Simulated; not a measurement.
Input file:

```
crystal:
  lattice:
    - [4.2976524075, 0.0, 0.0]
    - [-2.1488262038, 3.7218761616, 0.0]
    - [0.0, 0.0, 7.0078730001]
  atoms:
    - { symbol: Cd, position: [0.0, 0.0, 0.490227] }
    - { symbol: Cd, position: [0.33333333, 0.66666667, 0.009644] }
    - { symbol: Se, position: [0.33333333, 0.66666667, 0.625746] }
    - { symbol: S, position: [0.0, 0.0, 0.122382] }
basis:
  ecutwfc: 420
  fft_grid_basis: typed
kpoints:
  mp_grid: { grid: [9, 9, 4] }
hamiltonian:
  xc: pbesol
  pseudopotentials: { kind: paw }
scf:
  occupations: { method: gaussian, width: 0.05 }
  n_extra_bands: 6
output:
  forces: true
  stress: false
  eigenvalues: true
  bader: false
  write_density: false
  volumetric_format: npy
  band_densities:
    - { e_range: [-0.88, -0.27] }
    - { e_range: [0.27, 0.88] }
    - { e_range: [-4.51, -3.09] }
    - { e_range: [-3.09, -1.69] }
    - { e_range: [-4.52, -0.25] }
    - { e_range: [-8.05, -7.15] }
    - { e_range: [-12.6, -12.02] }
  dos:
    e_range: [-30, 8]
    de: 0.02
    method: { smearing: { sigma: 0.03, scheme: gaussian } }
    projected: { site_lists: { Cd: [Cd], S: [S], Se: [Se] } }
checkpoint:
  read: start.run
  write: ck
  compress: false
  write_wavefunctions: false
  write_every: 100000
```

Launched as:

```sh
dft run input.yaml --threads 1 --pin off --max-ram 2560MiB --backend cpu --events-out ev --progress --plain --runs-dir out
```

The picture shows the conventional cell (a = 4.30 Å, b = 4.30 Å, c = 7.01 Å, α = 90.00°, β = 90.00°, γ = 120.00°).

Space group P3m1; the calculation finds a residual pressure of about −3 GPa at this fixed cell. The cell comes from a database of computed structures, not from a measurement.

The calculation used DFT PBEsol, scalar-relativistic, plane waves, PAW.

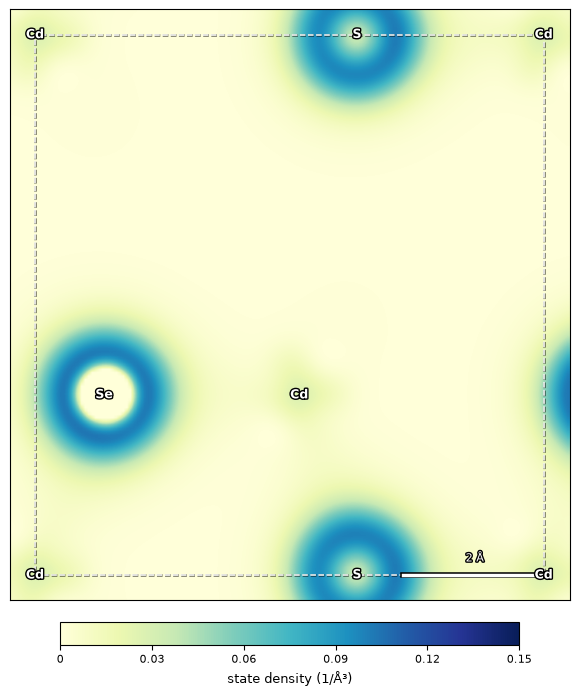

Cd$_{2}$SeS. Density of the Kohn–Sham states from −12.3 to −11.7 eV about the valence-band maximum (a separate group of bands), scaled to one electron a cell: a map on the (110) plane of the conventional cell.

Core electrons are frozen (PAW), so the fields are smoothed inside the atomic spheres.

Describe these states.

Answer. Löwdin projections on the PAW files' atomic orbitals give Se 4s (45 %) and S 3s (45 %).
In space (atomic cells sized by Bader volumes) the density divides as Se about 45 %, S about 45 % and Cd about 10 %.
The group holds 4 electrons when full, in the cell of the calculation (4 atoms).

Run time: 24 s on 1 thread of Arm Neoverse N1 (shared host), peak memory 0.41 GiB.
